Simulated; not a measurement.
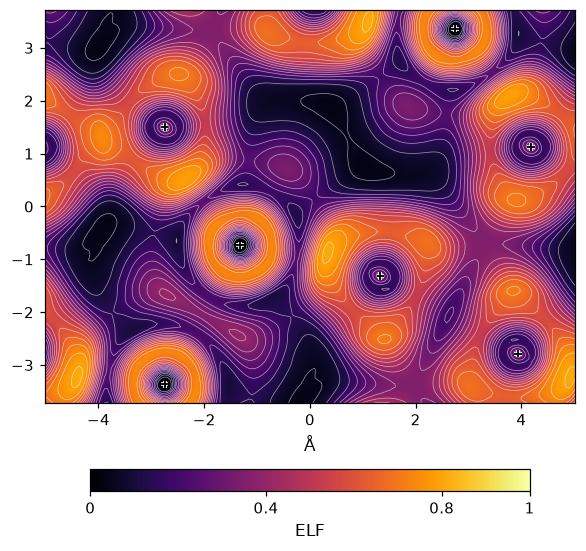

The ELF on a plane through atoms (crosses mark nuclei in the plane).

Computed with an electronic-structure code, DFT, PBEsol, plane waves, PAW.

Candidates:
A. LiBr, a = 4.13 Å, b = 4.13 Å, c = 6.62 Å, α = 90.00°, β = 90.00°, γ = 120.00°. Space group P6₃mc; a structure from a database of computed crystals, not necessarily the ambient phase; started from the database structure prototype, which need not be the ambient phase.
B. TaAs₂, a = 9.33 Å, b = 3.37 Å, c = 7.75 Å, α = 90.00°, β = 119.67°, γ = 90.00°. Space group C2/m; a structure from a database of computed crystals, not necessarily the ambient phase; started from the database structure prototype, which need not be the ambient phase.

### Which system is this?

Candidate B: TaAs₂ on the (010) plane of the conventional cell, which holds Ta and As. Ta–As (2.65 Å): the ELF peaks at about 0.80 between the atoms. Ta–Ta (2.99 Å): the ELF is about 0.35 at the midpoint.

Cost: of two timed runs behind this (PBEsol relaxation; inputs of 4 to 6 atoms), the shorter needed 4.4 s of wall time and the longer 60 s, on 2 threads of AMD EPYC 7R13 (Zen 3). The hosts were shared, so the times are rough. The program was a development build.
